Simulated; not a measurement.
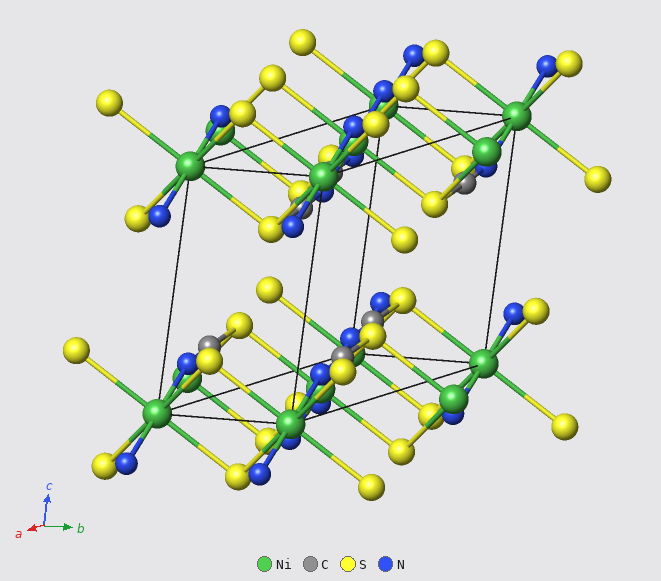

An orthographic ball-and-stick view of the structure, slightly off an axis. Atoms at the boundary of the conventional unit cell (the box) are drawn once for each face, edge or corner they touch. The bonded neighbours beyond the faces are included.

Edges and angles: a = 10.40 Å, b = 3.61 Å, c = 6.08 Å, α = 90.00°, β = 107.02°, γ = 90.00°.

Contacts drawn as bonds: C–N up to 1.71 Å, C–S up to 2.10 Å, N–Ni up to 2.43 Å, Ni–S up to 2.98 Å (cut-off distances).

The composition is NiC$_{2}$S$_{2}$N$_{2}$.

Q: Identify the Bravais lattice.

A: Base-centred monoclinic.

Q: State the space group and its number.

A: C2/m (No. 12), with Ni on 2a, C on 4i, S on 4i and N on 4i.

Q: What is Ni bonded to?

A: Each Ni has four S and two N in a distorted octahedral arrangement (about 2.5 Å to S, 1.9 Å to N).

Q: What lies around C?

A: Each C has one S and one N in a nearly linear arrangement (about 1.6 Å to S, 1.2 Å to N).

Q: Is the bonded network molecular, chain-like, layered or three-dimensional?

A: The contacts within bonding distance build NiC2S2N2 layers parallel to (001).

Its origin is a structure based on an entry of the Crystallography Open Database. The geometry comes from a coarse first relaxation with DFT PBE+D3(BJ), scalar-relativistic, plane waves, PAW.

Time and hardware: the PBE+D3(BJ) cell relaxation behind this (7 atoms in its input) took 65 s (wall time) on 2 threads of Arm Neoverse V2, with a peak memory of 0.61 GiB. Command: `dft run input.yaml --threads 2 --pin off --max-ram 5120MiB --backend cpu --events-out ev --progress --plain --runs-dir out`. The host was shared, and the program was a development build.
